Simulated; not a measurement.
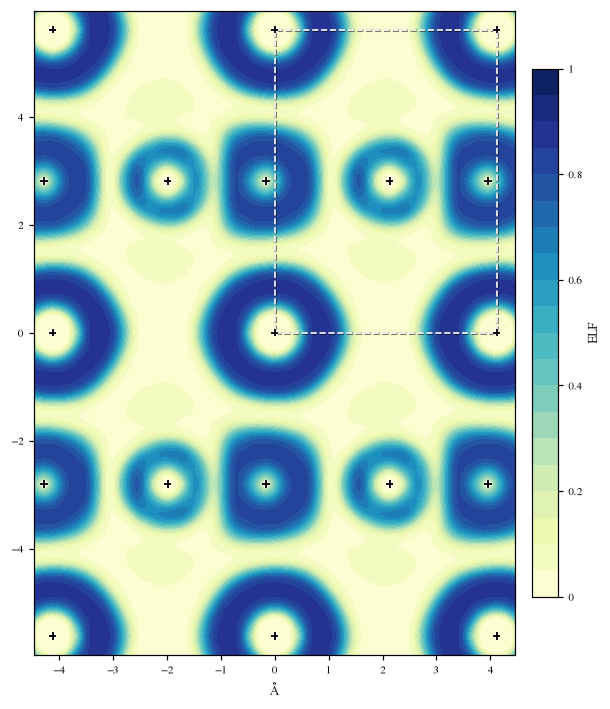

The electron localisation function on a plane through atoms (crosses mark nuclei in the plane).

These are results of DFT, r2SCAN, plane waves, PAW, not measurements.

Candidates:
A. GeSe (slab), a = 4.68 Å, b = 3.77 Å, c = 28.59 Å, α = 90.00°, β = 90.00°, γ = 90.00°. Started from the puckered monolayer (GeS type) prototype, which need not be the ambient phase; changed on purpose from its base cell (uniaxial x strain -1.0%).
B. In$_{2}$GaAs$_{3}$, a = 4.22 Å, b = 4.22 Å, c = 10.35 Å, α = 90.00°, β = 90.00°, γ = 120.00°. Space group P3m1; started from the ordered alloy on zincblende lattice prototype, which need not be the ambient phase.
C. BaTiO$_{3}$, a = 3.97 Å, b = 3.97 Å, c = 4.11 Å, α = 90.00°, β = 90.00°, γ = 90.00°. Space group P4mm; a cell that goes back to a database of computed crystals (as listed there, or changed since), not necessarily the ambient phase; started from the database structure prototype, which need not be the ambient phase; computed without spin polarisation.

### Which system is this?

Candidate C: BaTiO$_{3}$ on the (11̄0) plane of the conventional cell, which holds Ba, Ti and O. Ti–O (1.82 Å): the ELF peaks at about 0.80 in the valence shell of O, 0.5 Å from its nucleus, and is about 0.30 at the midpoint; no localised pair shows between them. Ba–O (2.81 Å): the ELF is about 0.10 at the midpoint; a largely ionic contact.

Timing: 3 timed runs behind this (r2SCAN single point; inputs of 4 to 6 atoms) took 8.2 to 81 s of wall time each, on 4 threads of AMD EPYC (Zen 3) or Intel Xeon at 2.5 GHz (Skylake/Cascade Lake). Launch command of the longest: `dft run input.yaml --threads 4 --pin off --max-ram 5529MiB --backend cpu --events-out ev --progress --plain --runs-dir out`. The hosts were shared with other jobs. The program was a development build.
